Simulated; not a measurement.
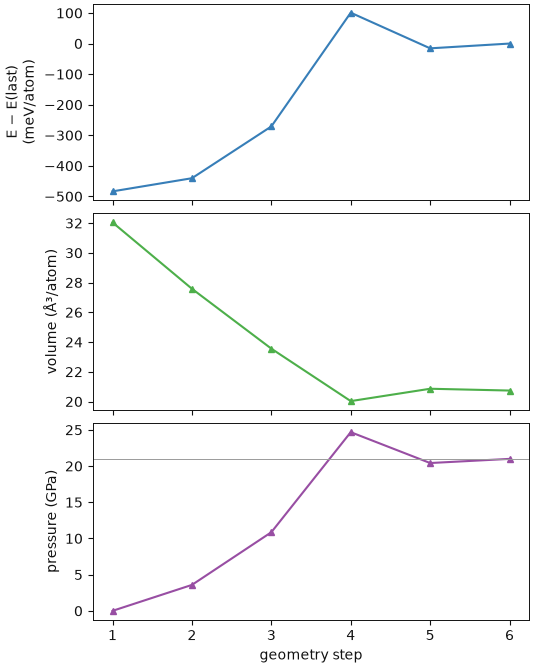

History of a geometry optimisation. The run: RbCl (Pm-3m, 2 atoms in the cell), by DFT PBE, scalar-relativistic, plane waves, PAW; cutoff 420 eV, 6×6×6 k-mesh, fixed occupations. Atoms and cell relax. A closing SCF on a freshly chosen basis isn't drawn.

The optimisation met its thresholds at geometry 6, counting the start as the first. The energy of the last step lies about 480 meV/atom above the first, with a rise at steps 2, 3, 4 and 6. The target is 21 GPa, so the enthalpy and not the energy is minimised. All forces vanish by symmetry, so only the cell moves. The volume shrinks from 32.0 to 20.7 Å³ per atom (−35 %), overshooting to 20.0 at step 4, as the pressure goes from 0.00014 GPa to about 21 GPa.

The PBE cell relaxation behind this (2 atoms in its input) took 6.9 s of wall time on one thread (processor not recorded). The program was a development build.
